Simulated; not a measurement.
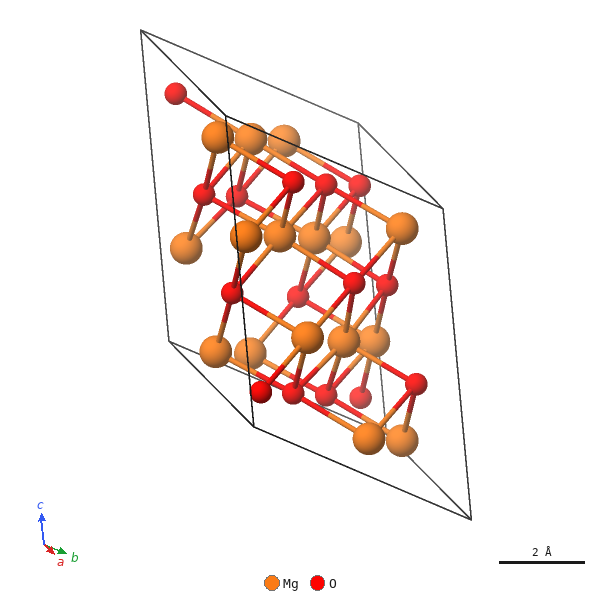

The figure gives a ball-and-stick picture of the atoms, viewed slightly off an axis. The box is the supercell; atoms on or close to its faces, edges and corners are drawn wherever they repeat. The host is MgO, in a cell of 32 sites, and the cell carries a charge of +1.

Which defect is modelled here, and what are its neighbours?

Answer. An oxygen vacancy. Around the empty site lie six Mg at about 2.2 Å.

The calculation used DFT PBE, scalar-relativistic, plane waves, PAW, with plane waves to 420 eV, k-points on a 2×2×2 grid, Gaussian smearing of 0.02 eV, collinear spins.

Does a spin moment come with the defect?

Answer. Yes, 1.0 μB in the cell.

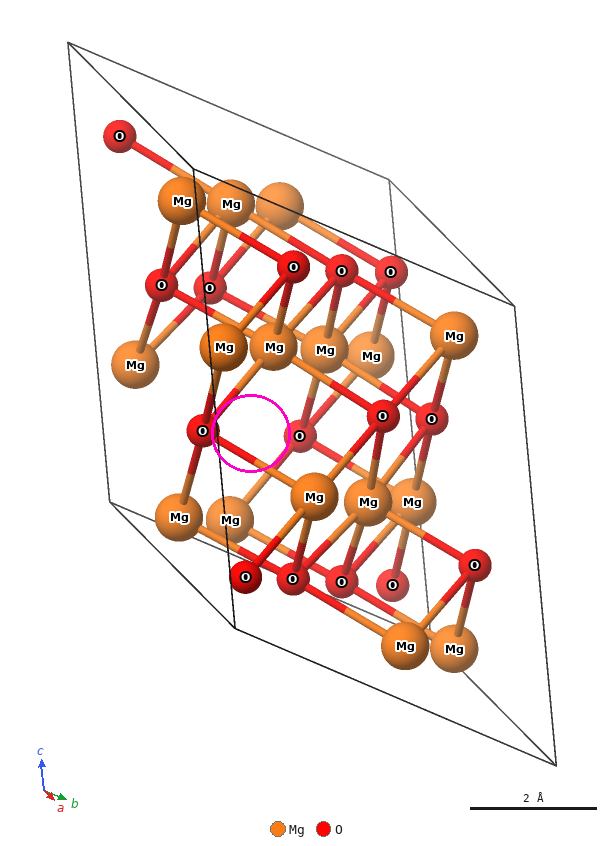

The same cell with a ring at the defect's site.

The atoms were relaxed in the host's cell with the program, DFT PBE, scalar-relativistic, plane waves, PAW.

Time and hardware: the PBE relaxation behind this (31 atoms in its input) took 38 s of wall time on 8 threads of Arm Neoverse V2, with a peak memory of 1.8 GiB. The machine was shared, so the time is rough. The program was a development build.
